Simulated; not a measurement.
Geometry relaxation of LaGe₂Pd₂

LaGe₂Pd₂ (I4/mmm, 5 atoms in the cell), computed with DFT, PBE, plane waves, PAW, no spin polarisation.

The structure derives from a Materials Project entry. Figures and captions count atoms from 1; the log counts them from 0 in places.

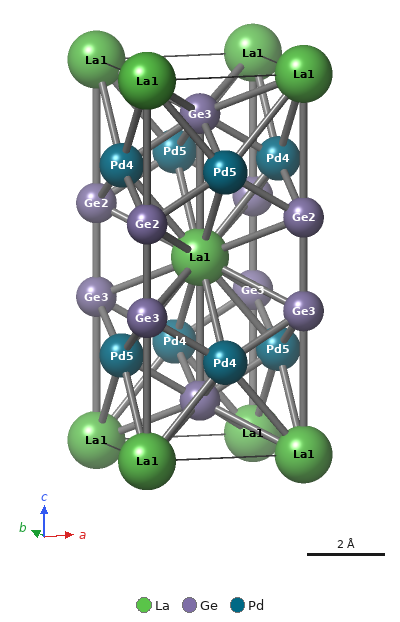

Fig. 1: The structure as given in the input (ball-and-stick view of the cell 2 times as large as that of the calculation, set on its symmetry axes, seen slightly off an axis; atoms are numbered from 1 in the order of the input).

### Results in brief

```json
{"quantity": "outcome", "value": "converged"}
{"quantity": "space group (tolerance 0.01 Å)", "value": "I4/mmm (139)"}
{"quantity": "electrons treated", "value": "75"}
{"quantity": "free energy", "value": "−28789.9812 eV"}
{"quantity": "Fermi energy", "value": "15.387 eV"}
{"quantity": "gap on the k-point mesh", "value": "none (metallic)"}
{"quantity": "pressure", "value": "7.32 GPa"}
{"quantity": "final volume", "value": "93.31 Å³"}
{"quantity": "largest force (length of the vector) at the end", "value": "0.001 eV/Å"}
{"quantity": "final cell", "value": "a = 5.891 Å, b = 5.891 Å, c = 5.891 Å, α = 137.18°, β = 137.18°, γ = 62.15°"}
{"quantity": "hardware", "value": "1 thread of Intel Xeon (Granite Rapids), 192 GiB of memory available, shared host"}
{"quantity": "wall time", "value": "23 s"}
{"quantity": "peak memory", "value": "0.54 GiB"}
```

### Notes

Settings noted for this run: volume x 0.94, shape and atoms relaxed. These settings are looser than, or depart from, a standard set-up, so the numbers are not reference values for this system. Results are sensitive to the k-point mesh.

### Input
```yaml
crystal:
  lattice:
    - [-2.1537562729, 2.1537562729, 5.0291092756]
    - [2.1537562729, -2.1537562729, 5.0291092756]
    - [2.1537562729, 2.1537562729, -5.0291092756]
  atoms:
    - { symbol: La, position: [0.0, 0.0, 0.0] }
    - { symbol: Ge, position: [0.6230705422, 0.6230705422, 0.0] }
    - { symbol: Ge, position: [0.3769294578, 0.3769294578, 0.0] }
    - { symbol: Pd, position: [0.25, 0.75, 0.5] }
    - { symbol: Pd, position: [0.75, 0.25, 0.5] }
basis:
  ecutwfc: 420
kpoints:
  mp_grid: { grid: [6, 6, 6] }
hamiltonian:
  xc: pbe
scf:
  occupations: { method: fermi_dirac, width: 0.15 }
output:
  forces: true
  stress: true
  eigenvalues: true
  write_density: true
  write_potential: true
  elf: true
  volumetric_format: npy
relax:
  adjacent_minimum: "off"
  f_tol: 0.01
  max_steps: 30
  cell: { stress_tol: 0.1, fix: [volume] }
```

Command:
```bash
dft run input.yaml --threads 1 --pin off --max-ram 2560MiB --backend cpu --events-out ev --progress --plain --runs-dir out
```

### Log
```
band count auto-derived: 46 (N_el = 75.0; filled up to band 38; 45 by the electrons, moments and atoms)
Engine: dft, x86_64-unknown-linux-gnu
Pseudopotentials: kind: paw
Pseudopotential: La, paw, valence charge 11, recommended cutoff 420 eV (normal), La.paw
Pseudopotential: Ge, paw, valence charge 14, recommended cutoff 420 eV (normal), Ge.paw
Pseudopotential: Pd, paw, valence charge 18, recommended cutoff 420 eV (normal), Pd.paw
Functional definition: PBE
  parameter kappa = 0.804
  parameter beta = 0.06672455060314922
  exchange = pbe_x(kappa = kappa, mu = beta*pi^2/3)
  correlation = pbe_c(beta = beta)
Crystal: 5 atoms, lattice volume = 93.313 Å³
Basis set: ecut = 420 eV, 1801 PW (Γ), exchange–correlation on 80×80×80 points (8 copies of the dense FFT grid, shifted against one another)
Bands: 46, of which v1, the nominal top of the filled ones, is band 38 counted from 1 (37 counted from 0)
Symmetry: 16 space group operations
Space group: I4/mmm (ITA 139), of the structure as read, at distance tolerance 4.5e-5 Å
k-points: 30 of 216
Non-local potential: La, projectors of the file, l = 0: 3, l = 1: 2, l = 2: 2, l = 3: 3
Non-local potential: Ge, projectors of the file, l = 0: 2, l = 1: 2, l = 2: 3, l = 3: 1
Non-local potential: Pd, projectors of the file, l = 0: 2, l = 1: 2, l = 2: 2, l = 3: 1
PAW form: soft (Blöchl's): semilocal exchange-correlation on the pseudo side does not see the compensation charge
PAW one-centre angular grid: La, 590 points (default); XC on 64 Gauss nodes
PAW one-centre angular grid: Ge, 590 points (default); XC on 64 Gauss nodes
PAW one-centre angular grid: Pd, 590 points (default); XC on 64 Gauss nodes
Initial density: superposition of atomic densities (neutral atoms: chi_scale 0, normalization atom), corrected by the library's trained network
Initial wavefunctions: pseudopotential atomic-orbital guess
Functional: x = pbe(κ = 0.804, μ = 0.2195149727645171), c = pbe(β = 0.06672455060314922)
SCF iter   1: F=—  HF=-28789.979604 eV  |F-HF|=—  |Δ(HF+E_count)|=         —  Δρ=2.15e-3  dr2=4.20e-3  ethr=1.77e-3  ⟨swp⟩=5.3  Hψ=4593  notcnv=0
preconditioner: auto → Kerker (q_TF=auto, 2.631 Å⁻¹)  [metal: Δε(μ)=0.071 eV  Ē_g=14.324 eV  σ=0.150 eV  W_gap=0.12  n_scr=32 (ndim 8)  ℏωp=29.0 eV  f_vac=0.000  D(μ)=2.57/eV (n_scr^D=14)]
SCF iter   2: F=—  HF=-28789.979387 eV  |F-HF|=—  |Δ(HF+E_count)|=   2.17e-4  Δρ=9.79e-4  dr2=6.62e-4  ethr=5.59e-6  ⟨swp⟩=2.0  Hψ=2704  notcnv=0
SCF iter   3: F=—  HF=-28789.979514 eV  |F-HF|=—  |Δ(HF+E_count)|=   1.27e-4  Δρ=5.53e-4  dr2=2.91e-4  ethr=8.83e-7  ⟨swp⟩=1.1  Hψ=1383  notcnv=0
SCF iter   4: F=—  HF=-28789.979555 eV  |F-HF|=—  |Δ(HF+E_count)|=   4.04e-5  Δρ=1.15e-4  dr2=2.65e-5  ethr=3.87e-7  ⟨swp⟩=2.0  Hψ=1923  notcnv=0
SCF iter   5: F=—  HF=-28789.979545 eV  |F-HF|=—  |Δ(HF+E_count)|=   1.02e-5  Δρ=4.35e-5  dr2=1.93e-6  ethr=3.53e-8  ⟨swp⟩=2.0  Hψ=2317  notcnv=0
SCF iter   6: F=—  HF=-28789.979543 eV  |F-HF|=—  |Δ(HF+E_count)|=   1.47e-6  Δρ=1.88e-5  dr2=3.15e-7  ethr=2.57e-9  ⟨swp⟩=2.1  Hψ=2372  notcnv=0
SCF iter   7: F=-28789.979543 eV  HF=-28789.979543 eV  |F-HF|=1.96e-10  |Δ(HF+E_count)|=   4.07e-8  Δρ=4.24e-6  dr2=1.30e-8  ethr=1.33e-10  ⟨swp⟩=9.4  Hψ=9708  notcnv=0
SCF 1 converged in 7 iterations: F = -28789.979543 eV  dr2 = 1.30e-8
  greatest PAW one-centre occupation: 0.999 electrons in one spin orbital (limit 2), on the Pd atom at site 4 (counted from 0), in its partial waves of l = 0
relax step   1: F+E_penalty+E_count = -28789.97954321 eV  Δ(F+E_penalty+E_count) = +0.000e0 eV  max|allowed force component| = 1.493e-1 eV/Å  Δτ_max = 0.0000 Å  P = +7.512 GPa  Ω = 93.313 Å³  fix = [volume]  reactions: volume +7.512 GPa  (7 SCF iters, dr2 threshold 1.00e-7 eV, accepted)
Initial density: handed on by an earlier stage of this run
Initial wavefunctions: those handed on with the density
iter 1 solved again at ethr=5.85e-7 eV; its pass at ethr=3.10e-3 eV (dr2=4.39e-4 eV) is discarded
SCF iter   1: F=—  HF=-28789.981166 eV  |F-HF|=—  |Δ(HF+E_count)|=         —  Δρ=7.22e-4  dr2=3.55e-4  ethr=5.85e-7  ⟨swp⟩=2.0  Hψ=5764  notcnv=0
preconditioner: auto → Kerker (q_TF=auto, 2.631 Å⁻¹)  [metal: Δε(μ)=0.051 eV  Ē_g=14.324 eV  σ=0.150 eV  W_gap=0.08  n_scr=32 (ndim 8)  ℏωp=29.0 eV  f_vac=0.000  D(μ)=2.60/eV (n_scr^D=14)]
SCF iter   2: F=—  HF=-28789.981124 eV  |F-HF|=—  |Δ(HF+E_count)|=   4.21e-5  Δρ=3.90e-4  dr2=1.23e-4  ethr=4.74e-7  ⟨swp⟩=1.1  Hψ=1383  notcnv=0
SCF iter   3: F=—  HF=-28789.981105 eV  |F-HF|=—  |Δ(HF+E_count)|=   1.89e-5  Δρ=1.26e-4  dr2=3.26e-5  ethr=1.64e-7  ⟨swp⟩=2.1  Hψ=2025  notcnv=0
SCF iter   4: F=—  HF=-28789.981100 eV  |F-HF|=—  |Δ(HF+E_count)|=   5.06e-6  Δρ=5.11e-5  dr2=2.42e-6  ethr=4.35e-8  ⟨swp⟩=2.0  Hψ=2064  notcnv=0
SCF iter   5: F=-28789.981099 eV  HF=-28789.981099 eV  |F-HF|=5.98e-8  |Δ(HF+E_count)|=   6.15e-7  Δρ=1.15e-5  dr2=1.01e-7  ethr=6.67e-10  ⟨swp⟩=9.8  Hψ=11075  notcnv=0
SCF 2 converged in 5 iterations: F = -28789.981099 eV  dr2 = 1.01e-7
  Residual-converged pass: ⟨swp⟩=1.0  Hψ=1501  notcnv=0  max |occ|·‖R‖ = 7.1e-9 eV (tolerance 1.0e-8 eV)  dr2=1.01e-7  dr2_onsite=4.69e-8  max |Δocc| = 6.9e-11
relax step   2: F+E_penalty+E_count = -28789.98109933 eV  Δ(F+E_penalty+E_count) = -1.556e-3 eV  max|allowed force component| = 3.805e-2 eV/Å  Δτ_max = 0.0084 Å  P = +7.375 GPa  Ω = 93.313 Å³  energy of the carried Pulay correction = +8.383e-18 eV  fix = [volume]  reactions: volume +7.375 GPa  (5 SCF iters, dr2 threshold 5.00e-7 eV, accepted)
Basis set: ecut = 420 eV, 1809 PW (Γ), exchange–correlation on 80×80×80 points (8 copies of the dense FFT grid, shifted against one another)
iter 1 solved again at ethr=1.26e-7 eV; its pass at ethr=3.10e-3 eV (dr2=9.42e-5 eV) is discarded
SCF iter   1: F=—  HF=-28789.981249 eV  |F-HF|=—  |Δ(HF+E_count)|=         —  Δρ=2.96e-4  dr2=6.98e-5  ethr=1.26e-7  ⟨swp⟩=2.0  Hψ=5695  notcnv=0
preconditioner: auto → Kerker (q_TF=auto, 2.631 Å⁻¹)  [metal: Δε(μ)=0.046 eV  Ē_g=14.321 eV  σ=0.150 eV  W_gap=0.08  n_scr=32 (ndim 8)  ℏωp=29.0 eV  f_vac=0.000  D(μ)=2.61/eV (n_scr^D=14)]
SCF iter   2: F=—  HF=-28789.981235 eV  |F-HF|=—  |Δ(HF+E_count)|=   1.38e-5  Δρ=1.61e-4  dr2=2.31e-5  ethr=9.30e-8  ⟨swp⟩=1.2  Hψ=1387  notcnv=0
SCF iter   3: F=—  HF=-28789.981232 eV  |F-HF|=—  |Δ(HF+E_count)|=   3.66e-6  Δρ=6.72e-5  dr2=8.90e-6  ethr=3.08e-8  ⟨swp⟩=2.4  Hψ=2276  notcnv=0
SCF iter   4: F=—  HF=-28789.981230 eV  |F-HF|=—  |Δ(HF+E_count)|=   1.39e-6  Δρ=2.34e-5  dr2=4.98e-7  ethr=1.19e-8  ⟨swp⟩=2.0  Hψ=1993  notcnv=0
SCF iter   5: F=-28789.981230 eV  HF=-28789.981230 eV  |F-HF|=2.47e-8  |Δ(HF+E_count)|=   1.19e-7  Δρ=5.69e-6  dr2=2.30e-8  ethr=1.21e-10  ⟨swp⟩=6.5  Hψ=9536  notcnv=0
SCF 3 converged in 5 iterations: F = -28789.981230 eV  dr2 = 2.30e-8
relax step   3: F+E_penalty+E_count = -28789.98123018 eV  Δ(F+E_penalty+E_count) = -1.308e-4 eV  max|allowed force component| = 1.462e-3 eV/Å  Δτ_max = 0.0033 Å  P = +7.324 GPa  Ω = 93.313 Å³  energy of the carried Pulay correction = -4.192e-18 eV  fix = [volume]  reactions: volume +7.324 GPa  (5 SCF iters, dr2 threshold 9.05e-8 eV, accepted)
Initial wavefunctions: pseudopotential atomic-orbital guess (no wavefunctions were taken with the density)
iter 1 solved again at ethr=1.88e-8 eV; its pass at ethr=3.10e-3 eV (dr2=1.41e-5 eV) is discarded
SCF iter   1: F=—  HF=-28789.980886 eV  |F-HF|=—  |Δ(HF+E_count)|=         —  Δρ=2.81e-4  dr2=1.57e-6  ethr=1.88e-8  ⟨swp⟩=4.0  Hψ=9389  notcnv=0
preconditioner: auto → Kerker (q_TF=auto, 2.631 Å⁻¹)  [metal: Δε(μ)=0.046 eV  Ē_g=14.326 eV  σ=0.150 eV  W_gap=0.08  n_scr=32 (ndim 8)  ℏωp=29.0 eV  f_vac=0.000  D(μ)=2.61/eV (n_scr^D=14)]
SCF iter   2: F=—  HF=-28789.981141 eV  |F-HF|=—  |Δ(HF+E_count)|=   2.55e-4  Δρ=1.43e-4  dr2=4.08e-7  ethr=2.09e-9  ⟨swp⟩=1.4  Hψ=1431  notcnv=0
SCF iter   3: F=—  HF=-28789.981229 eV  |F-HF|=—  |Δ(HF+E_count)|=   8.88e-5  Δρ=7.68e-6  dr2=2.59e-8  ethr=5.44e-10  ⟨swp⟩=2.4  Hψ=2157  notcnv=0
SCF iter   4: F=—  HF=-28789.981229 eV  |F-HF|=—  |Δ(HF+E_count)|=   1.20e-7  Δρ=8.67e-7  dr2=1.54e-9  ethr=3.45e-11  ⟨swp⟩=2.0  Hψ=2300  notcnv=0
SCF iter   5: F=—  HF=-28789.981229 eV  |F-HF|=—  |Δ(HF+E_count)|=  1.02e-10  Δρ=4.04e-7  dr2=3.55e-10  ethr=1.00e-12  ⟨swp⟩=6.3  Hψ=7322  notcnv=0
SCF iter   6: F=-28789.981229 eV  HF=-28789.981229 eV  |F-HF|=3.64e-11  |Δ(HF+E_count)|=  5.82e-11  Δρ=1.60e-7  dr2=4.11e-11  ethr=1.00e-12  ⟨swp⟩=6.0  Hψ=6422  notcnv=0
SCF 4 converged in 6 iterations: F = -28789.981229 eV  dr2 = 4.11e-11
relax step   4: F+E_penalty+E_count = -28789.98122947 eV  Δ(F+E_penalty+E_count) = +7.155e-7 eV  max|allowed force component| = 1.458e-3 eV/Å  Δτ_max = 0.0000 Å  P = +7.324 GPa  Ω = 93.313 Å³  fix = [volume]  reactions: volume +7.324 GPa  stress off target by 6.44e-3 GPa on what of the cell is left free  SCF on the basis re-selected at this cell (its energy is not comparable with the rows above)  (6 SCF iters)
```

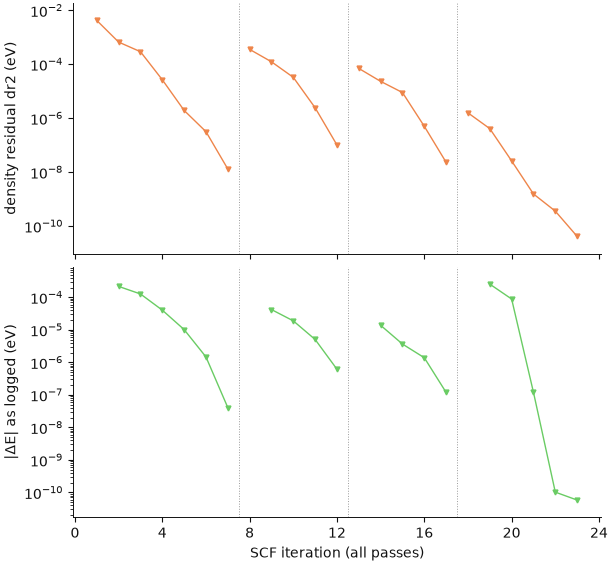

Fig. 2: Convergence of the self-consistent field: density residual dr2 and size of the energy change against the SCF iteration. The dotted lines part the SCF passes of the relaxation: geometry steps, rejected trials and re-solves on a re-selected basis. The passes take 7, 5, 5 and 6 iterations.

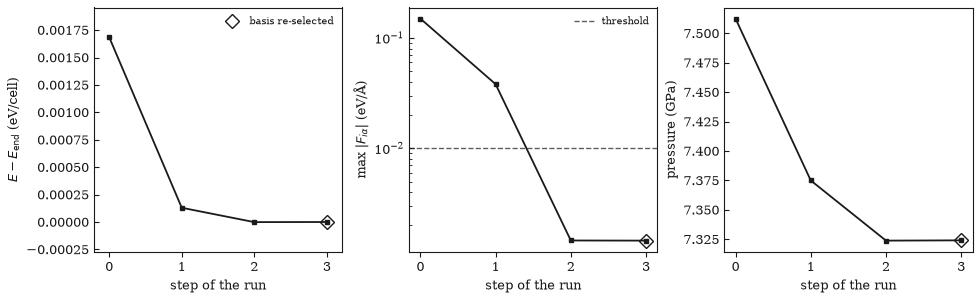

Fig. 3: Progress of the relaxation, step by step (the first geometry is step 0 here and step 1 in the log). Over 2 geometry steps the energy falls by 1.7 meV per cell of the calculation. Largest force component: 0.15 eV/Å at the start, 0.0015 eV/Å at the end. Pressure: 7.51 GPa at the start and 7.32 GPa at the end. The largest moves relative to the cell, 0.012 Å, are those of Ge2 and Ge3. La and Pd stay in place. Among the contacts that change: La1–Ge2 3.791 → 3.815 Å, Ge2–Ge3 2.476 → 2.460 Å, Ge2–Pd4 2.504 → 2.509 Å. The space group stays I4/mmm (No. 139). A last SCF at the same geometry on a re-selected plane-wave basis shifts the energy by +0.0 meV per cell of the calculation. (Atoms are counted from 1 in the order of the input.)

```
basis re-selected at this cell: Δ(F+E_penalty+E_count) = +7.155e-7 eV, ΔP = +0.000 GPa vs the last step (what re-selecting the basis moved, of the pressure what is left beyond the Pulay correction that the steps carried, after the strain that the cell walked since its last selection, with what the two solves' SCF thresholds leave and, on support functions, any second-order correction that the steps lacked; it is no measure of the basis error at this ecutwfc). This SCF's stress stands 6.44e-3 GPa from its target on what of the cell is left free (relax.cell.stress_tol is 1.00e-1 GPa) and its largest allowed force component is 1.46e-3 eV/Å (relax.f_tol is 1.00e-2 eV/Å): within both
SCF converged after 6 iterations
Free energy (F): -28789.981229 eV
Harris-Foulkes:  -28789.981229 eV  (|F-HF|=3.64e-11)
Internal energy: -28789.780374 eV  (E = F + TS)
E sigma→0 (E₀):  -28789.880802 eV
Entropy (-TS):   -0.200856 eV (-40.171 meV/atom)
Fermi energy:    15.387149 eV
--- Per-component energies (eV) ---
  E_band       = -557.289110
  E_kinetic    = 1450.035464
  E_local      = -9693.886383  (includes V_loc(G=0)·N_el)
  E_nonlocal   = 1366.575839
  E_hartree    = 4188.683431
  E_xc         = -632.404453
  E_vxc        = -706.347555  (∫ρ·V_xc dr)
  E_paw        = -16958.175743  (= ΣΔE_a)
  E_vpaw       = -1351.034775  (= ΣTr[D̂ρ^β])
  E_aug_tail   = 0.000912  (compensation charges beyond the density's cutoff)
  E_ewald      = -8510.609443
  E_smearing   = -0.200856  (= −TS)
  E_closure    = 0.000000  (closes the sum)
  Σ components = -28789.981229   (vs F -28789.981229, Δ=0.00e0)
--- Forces (eV/Å), atoms counted from 1 ---
  atom   1  La     0.00000000    -0.00000000    -0.00000000
  atom   2  Ge    -0.00000000     0.00000000     0.00145813
  atom   3  Ge     0.00000000    -0.00000000    -0.00145813
  atom   4  Pd    -0.00000000     0.00000000     0.00000000
  atom   5  Pd     0.00000000    -0.00000000    -0.00000000
  max |Σ_I F_I| component: 2.78e-17 eV/Å
--- Stress (GPa, compression-positive) ---
        7.320843      -0.000000       0.000000
       -0.000000       7.320843       0.000000
        0.000000      -0.000000       7.330507
  P = ⅓ Tr σ = 7.3241 GPa (73.241 kbar)
--- Band table (eV; the first three rows and the last of 30) ---
  k-point 0: bands = ["-69.3845", "-69.3754", "-35.1573", "-35.1573", "-35.1423", "-35.1283", "-35.0893", "-35.0893", "-16.9687", "-9.0427", "-8.9569", "-8.9569", "-8.8821", "-8.8742", "-8.8736", "-8.8679", "-8.8679", "-8.8574", "-8.8178", "-0.7919", "-0.6598", "-0.6598", "4.4889", "7.3572", "9.5062", "10.9106", "10.9106", "10.9722", "12.3481", "12.3481", "12.6414", "12.7194", "13.1417", "13.2595", "14.0056", "14.1333", "14.1333", "15.0016", "16.4696", "16.4696", "17.4767", "17.6866", "17.7879", "17.8510", "17.8510", "18.3729"]
  k-point 1: bands = ["-69.3834", "-69.3765", "-35.1593", "-35.1405", "-35.1388", "-35.1300", "-35.1084", "-35.0877", "-16.9610", "-9.0428", "-8.9580", "-8.9578", "-8.8817", "-8.8742", "-8.8729", "-8.8689", "-8.8681", "-8.8582", "-8.8171", "-0.7786", "-0.7705", "-0.7168", "4.9277", "7.4064", "9.8571", "10.4981", "11.1716", "11.2915", "11.7479", "11.9615", "12.5344", "12.7675", "12.8514", "13.0488", "13.0820", "14.7213", "14.7278", "14.7972", "15.4345", "17.1138", "17.6837", "17.7158", "17.7991", "17.8021", "17.8156", "17.8694"]
  k-point 2: bands = ["-69.3811", "-69.3788", "-35.1633", "-35.1464", "-35.1368", "-35.1333", "-35.1017", "-35.0846", "-16.9463", "-9.0427", "-8.9618", "-8.9595", "-8.8807", "-8.8725", "-8.8720", "-8.8697", "-8.8685", "-8.8603", "-8.8160", "-0.8943", "-0.8289", "-0.7525", "5.4271", "7.5212", "9.8942", "10.6270", "11.1783", "11.6048", "11.6887", "11.8665", "12.1510", "12.5250", "12.5274", "12.7331", "13.0472", "14.4891", "14.6384", "14.7932", "15.1744", "17.5753", "17.6004", "17.6125", "17.6948", "17.7522", "17.7901", "17.8115"]
  k-point 29: bands = ["-69.3845", "-69.3754", "-35.1573", "-35.1573", "-35.1424", "-35.1283", "-35.0893", "-35.0893", "-16.9663", "-9.0433", "-8.9584", "-8.9584", "-8.8857", "-8.8702", "-8.8695", "-8.8664", "-8.8664", "-8.8621", "-8.8165", "-0.8957", "-0.6535", "-0.6535", "5.2677", "6.3444", "9.9665", "10.7446", "10.7446", "10.9929", "11.5857", "12.0421", "12.0814", "12.0814", "13.1410", "14.0055", "14.5765", "14.5765", "16.0354", "16.0924", "17.4061", "17.4571", "17.5553", "17.5553", "17.7506", "18.0530", "18.0530", "18.1218"]
--- Relaxed structure (3 steps of the walk, 3 accepted, 1 SCFs on fresh bases) ---
  F+E_penalty+E_count = -28789.98122947 eV   max|allowed force component| = 1.458e-3 eV/Å   (the final SCF, on the basis selected at the relaxed cell)
  cell:  # Å, volume = 93.3134 Å³
    - [-2.150244091784443, 2.150244091784443, 5.045551658182206]
    - [2.150244091784443, -2.150244091784443, 5.045551658182206]
    - [2.150244091784443, 2.150244091784443, -5.045551658182206]
  atoms:
    - { symbol: La, position: [-5.1740478708424323e-20, -5.1740478708424275e-20, 6.867323060594557e-35] }
    - { symbol: Ge, position: [0.621911068381221, 0.621911068381221, 1.3589953946579507e-35] }
    - { symbol: Ge, position: [0.3780889316187791, 0.3780889316187791, 1.715220582957959e-36] }
    - { symbol: Pd, position: [0.25000000000000006, 0.75, 0.5] }
    - { symbol: Pd, position: [0.75, 0.25000000000000006, 0.5] }
```

### Trajectory as extended XYZ (Å, eV, eV/Å), 4 frames, from step=1 to step=4
```
5
Lattice="-2.1538 2.1538 5.0291 2.1538 -2.1538 5.0291 2.1538 2.1538 -5.0291" Properties=species:S:1:pos:R:3:forces:R:3 step=1 energy=-28789.97954 pressure_GPa=7.51
La    0.0000    0.0000    0.0000    0.0000   0.0000   0.0000
Ge    0.0000    0.0000    6.2670    0.0000   0.0000  -0.1493
Ge    0.0000    0.0000    3.7912    0.0000   0.0000   0.1493
Pd    2.1538    0.0000    2.5146    0.0000   0.0000   0.0000
Pd    0.0000    2.1538    2.5146    0.0000   0.0000   0.0000
5
Lattice="-2.1515 2.1515 5.0396 2.1515 -2.1515 5.0396 2.1515 2.1515 -5.0396" Properties=species:S:1:pos:R:3:forces:R:3 step=2 energy=-28789.98110 pressure_GPa=7.37
La    0.0000    0.0000    0.0000    0.0000   0.0000   0.0000
Ge    0.0000    0.0000    6.2716    0.0000   0.0000  -0.0381
Ge    0.0000    0.0000    3.8076    0.0000   0.0000   0.0381
Pd    2.1515    0.0000    2.5198    0.0000   0.0000   0.0000
Pd    0.0000    2.1515    2.5198    0.0000   0.0000   0.0000
5
Lattice="-2.1502 2.1502 5.0456 2.1502 -2.1502 5.0456 2.1502 2.1502 -5.0456" Properties=species:S:1:pos:R:3:forces:R:3 step=3 energy=-28789.98123 pressure_GPa=7.32
La    0.0000    0.0000    0.0000    0.0000   0.0000   0.0000
Ge    0.0000    0.0000    6.2758    0.0000   0.0000   0.0015
Ge    0.0000    0.0000    3.8153    0.0000   0.0000  -0.0015
Pd    2.1502    0.0000    2.5228    0.0000   0.0000   0.0000
Pd    0.0000    2.1502    2.5228    0.0000   0.0000   0.0000
5
Lattice="-2.1502 2.1502 5.0456 2.1502 -2.1502 5.0456 2.1502 2.1502 -5.0456" Properties=species:S:1:pos:R:3:forces:R:3 step=4 energy=-28789.98123 pressure_GPa=7.32
La    0.0000    0.0000    0.0000    0.0000   0.0000   0.0000
Ge    0.0000    0.0000    6.2758    0.0000   0.0000   0.0015
Ge    0.0000    0.0000    3.8153    0.0000   0.0000  -0.0015
Pd    2.1502    0.0000    2.5228    0.0000   0.0000   0.0000
Pd    0.0000    2.1502    2.5228    0.0000   0.0000   0.0000
```
